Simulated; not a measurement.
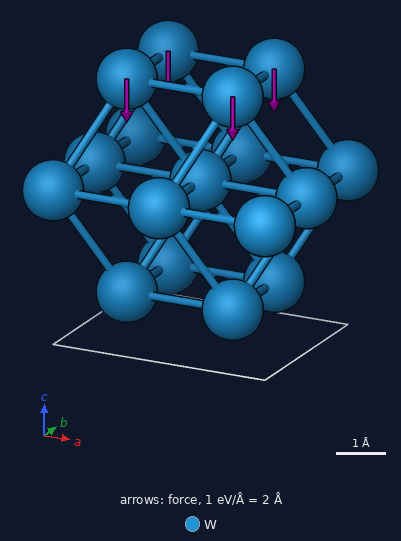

Starting geometry of a slab of composition W (cut from the Im-3m phase) with the computed forces as purple arrows. A ball-and-stick model of the cell of the calculation, outlined in the plane, without the vacuum, seen slightly off an axis.

Case: clean slab, lower planes held. The slab is the (1 1 0) face of W. 4 atoms are held fixed.

Computed with DFT PBE+D3(BJ), scalar-relativistic, plane waves, PAW.

Input file:
```yaml
crystal:
  lattice:
    - [5.4721979616, 0.0, 0.0]
    - [-1.8240659872, 5.1592377156, 0.0]
    - [0.0, 0.0, 20.4680309258]
  atoms:
    - { symbol: W, position: [0.25, 0.25, 0.3908534255] }
    - { symbol: W, position: [0.25, 0.75, 0.3908534255] }
    - { symbol: W, position: [0.75, 0.25, 0.3908534255] }
    - { symbol: W, position: [0.75, 0.75, 0.3908534255] }
    - { symbol: W, position: [0.5, 0.5, 0.5] }
    - { symbol: W, position: [0.5, 0.0, 0.5] }
    - { symbol: W, position: [0.0, 0.5, 0.5] }
    - { symbol: W, position: [0.0, 0.0, 0.5] }
    - { symbol: W, position: [0.75, 0.75, 0.6091465745] }
    - { symbol: W, position: [0.75, 0.25, 0.6091465745] }
    - { symbol: W, position: [0.25, 0.75, 0.6091465745] }
    - { symbol: W, position: [0.25, 0.25, 0.6091465745] }
basis:
  ecutwfc: 420
kpoints:
  mp_grid: { grid: [4, 4, 1] }
hamiltonian:
  xc: pbe
  dispersion: d3bj
scf:
  occupations: { method: gaussian, width: 0.1 }
output:
  forces: true
  eigenvalues: true
relax:
  adjacent_minimum: "off"
  f_tol: 0.03
  max_steps: 70
  constraints: [{ sites: [0, 1, 2, 3] }]
efield:
  axis: 3
  dipole_correction: true
  ramp_width: 0.04
```

Command:
```bash
dft run input.yaml --threads 4 --pin off --max-ram 10240MiB --backend cpu --events-out ev --progress --plain --runs-dir out
```

**Is this structure relaxed? If not, where do the atoms go?**

It isn't relaxed: the largest force vector, on W atoms, is 0.47 eV/Å. The atoms end up moving mostly along the starting forces (cosine between the two patterns 0.90). The largest moves, 0.098 Å, are those of W9, W10, W11 and W12. W9 goes along the normal (−c). The cell stays as it was. Near-neighbour distances that change, for instance: W1–W5 2.736 → 2.697 Å, W5–W10 3.159 → 3.125 Å, W1–W6 3.159 → 3.125 Å. After 1 accepted move (2 points after the start) the energy has fallen by 96.7 meV per cell of the calculation. The largest force component goes from 0.47 to 0.015 eV/Å. The line search rejected the trial step at point 1 of the run, counted from 0.

A run of the PBE+D3(BJ) relaxation behind this (12 atoms in its input) took 21 s (wall time) on 4 threads of Intel Xeon Platinum 8488C (Sapphire Rapids), with a peak memory of 1.5 GiB. The host was shared with other jobs. The program was a development build.
